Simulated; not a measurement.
Cd₄TeSe₃. A set of calculations on one system.

Space group Pmm2. The cell comes from a database of computed structures, not from a measurement.

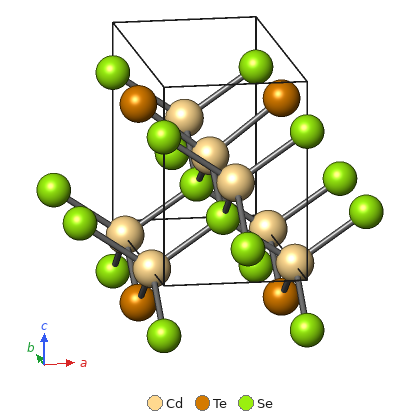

The conventional cell.

```cif
data_structure
_symmetry_space_group_name_H-M 'P 1'
_symmetry_Int_Tables_number 1
_cell_length_a 4.4694
_cell_length_b 8.9615
_cell_length_c 6.2681
_cell_angle_alpha 90.000
_cell_angle_beta 90.000
_cell_angle_gamma 90.000
_cell_volume 251.05
loop_
_atom_site_label
_atom_site_type_symbol
_atom_site_fract_x
_atom_site_fract_y
_atom_site_fract_z
_atom_site_occupancy
Cd1 Cd 0.00000 0.23831 0.00823 1
Cd2 Cd 0.50000 0.00000 0.50446 1
Cd3 Cd 0.00000 0.76168 0.00823 1
Cd4 Cd 0.50000 0.50000 0.47792 1
Te1 Te 0.00000 0.50000 0.75290 1
Se1 Se 0.50000 0.24318 0.25009 1
Se2 Se 0.00000 0.00000 0.74809 1
Se3 Se 0.50000 0.75682 0.25009 1
```

Computed with an electronic-structure code, DFT PBE, scalar-relativistic, plane waves, PAW.

Core electrons are frozen (PAW), so the maps are meaningful between the atoms, not at the nuclei.

## 1. Bonding charge

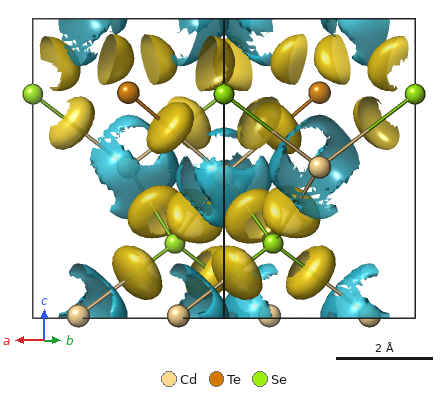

Density of the crystal less the sum of free-atom densities: yellow surfaces at +0.04 and cyan ones at −0.04 e/Å³, in the conventional cell seen along [110] (the regions close to the nuclei are left out). Cores are masked to 0.9 Å (Cd), 0.9 Å (Te) and 0.8 Å (Se).

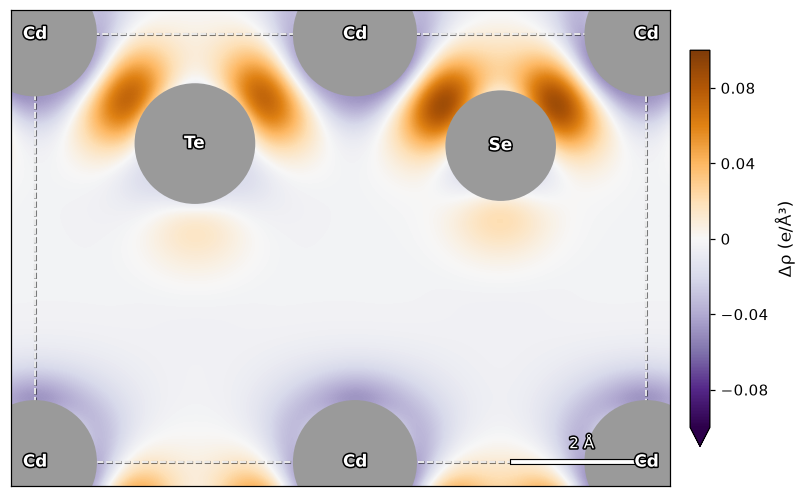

Also shown: a map on the (100) plane of the conventional cell, with grey discs over the atomic cores.

Question: Describe the bonding charge.

Answer: Cd–Se (2.69 Å): Δρ is +0.06 e/Å³ at the midpoint.
Cd–Te (2.82 Å): Δρ is +0.06 e/Å³ at the midpoint.
Over the whole cell, outside the masked cores, the largest gain, 0.09 e/Å³, lies 1.0 Å from a selenium nucleus, and the largest loss lies at the edge of the masked core of Cd.
The rearranged charge, half the integral of |Δρ|, is about 0.20 e an atom.
Bader charges: Cd +0.62 to +0.73, Te −0.52 and Se −0.73 e.

## 2. States by energy

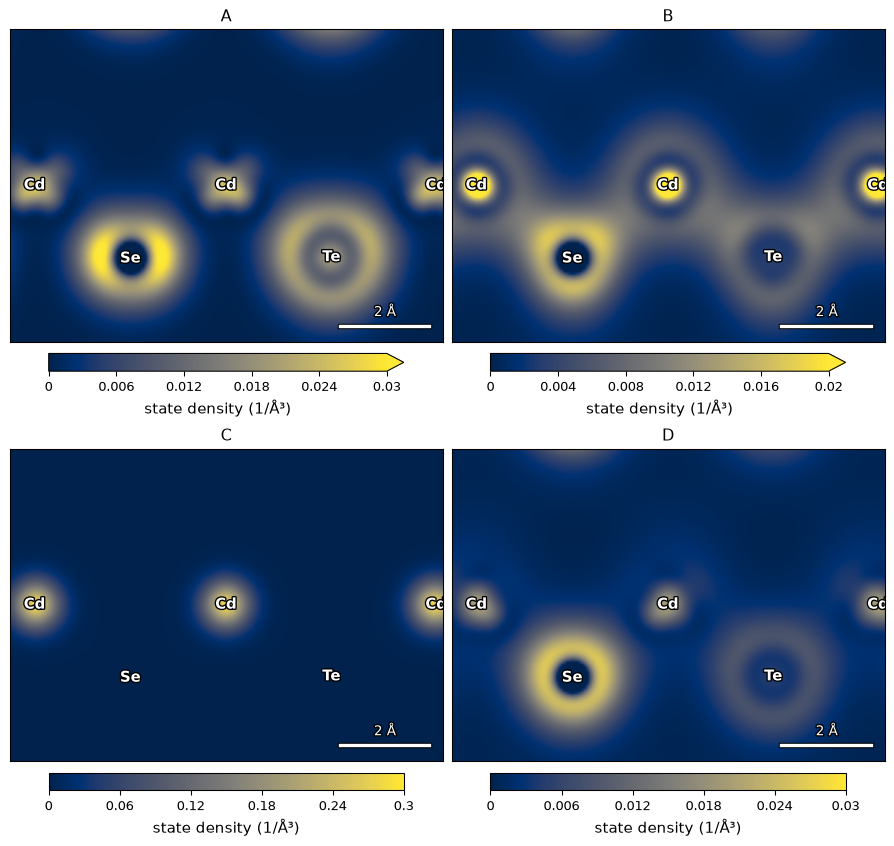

Cd₄TeSe₃: densities of the states in four energy windows, on the (100) plane of the conventional cell.

Question: Match the panels to the energy ranges (zero at the valence-band maximum): −8.0 to −7.2 eV, −4.3 to −2.8 eV, −2.8 to −1.4 eV and −0.6 to 0.0 eV.

Answer: Panel A: −0.6 to 0.0 eV, the top of the valence band, mainly Se 4p (50 %) and Te 5p (45 %).
Panel B: −4.3 to −2.8 eV, the lower third of the upper valence band, mainly Se 4p (50 %), Cd 5s (35 %) and Te 5p (15 %).
Panel C: −8.0 to −7.2 eV, a separate group of bands, mainly Cd 4d (over 95 %).
Panel D: −2.8 to −1.4 eV, the middle third of the upper valence band, mainly Se 4p (75 %) and Te 5p (15 %).
The characters are Löwdin shares on a minimal set of atomic orbitals.

## 3. Moving an atom

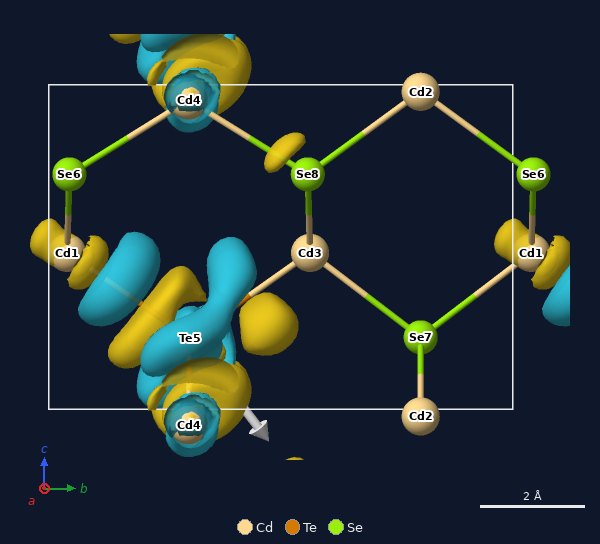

Te5 was moved by 0.05 Å along [−1 1 −2] in the axes of the cell drawn (arrow, not to scale). Change of the density less the rigid motion of the neutral atom's own density: yellow surfaces at +0.001 and cyan ones at −0.001 e/Å³, in the cell of the calculation (origin moved) seen along the a axis.

Question: How do the electrons respond beyond following the atom?

Answer: About 0.03 e is rearranged in the cell. Outside the cores the largest gain lies at the edge of the masked core of Te, and the largest loss, 0.006 e/Å³, lies 1.4 Å from a cadmium nucleus and 1.5 Å from a tellurium one.

Question: How much does the computed force on the atom change?

Answer: The force on it changes by 0.30 eV/Å along the move, against it: a stiffness of about 5.9 eV/Å² for this sublattice shift.

## 4. Doping

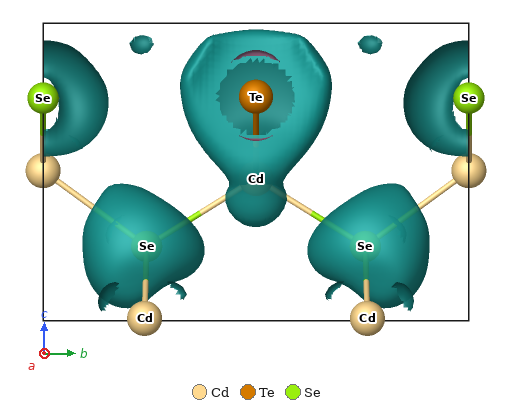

Where the hole sits when 0.25 electron is taken from the 8-atom cell of the calculation (uniform compensating background, atoms fixed); the change of density for each carrier, counted positive where the carrier is: teal surfaces at +0.006 and pink ones at −0.006 1/Å³, in the conventional cell seen along the a axis (the regions close to the nuclei are left out). Cores are masked to 0.9 Å (Cd), 0.9 Å (Te) and 0.8 Å (Se).

Question: Describe the change of density.

Answer: Summed over atomic cells sized by the Bader volumes, the hole divides as Se about 45 %, Cd about 30 % and Te about 30 %; the most favoured element is Te, which fills 15 % of the volume.
- Over the whole cell, outside the cores, it is densest at the edge of the masked core of Te.
- The counter-flow of charge adds up to under 0.1 e for each carrier.
- These are shares of the net change, screening included; the states that take the carrier can be more concentrated.

## 5. Putting it together

Charge passes from Cd (Pauling electronegativity 1.69, the largest loss an atom) to Se (2.55, the largest gain), the direction that the scale predicts; the Bader charges fall short of whole formal charges, as they usually do.

Run times: 62 s (base cell), 60 s (state densities), 65 s (moved atom) and 57 s (hole), on 2 threads of Arm Neoverse V2, with other jobs on the host.
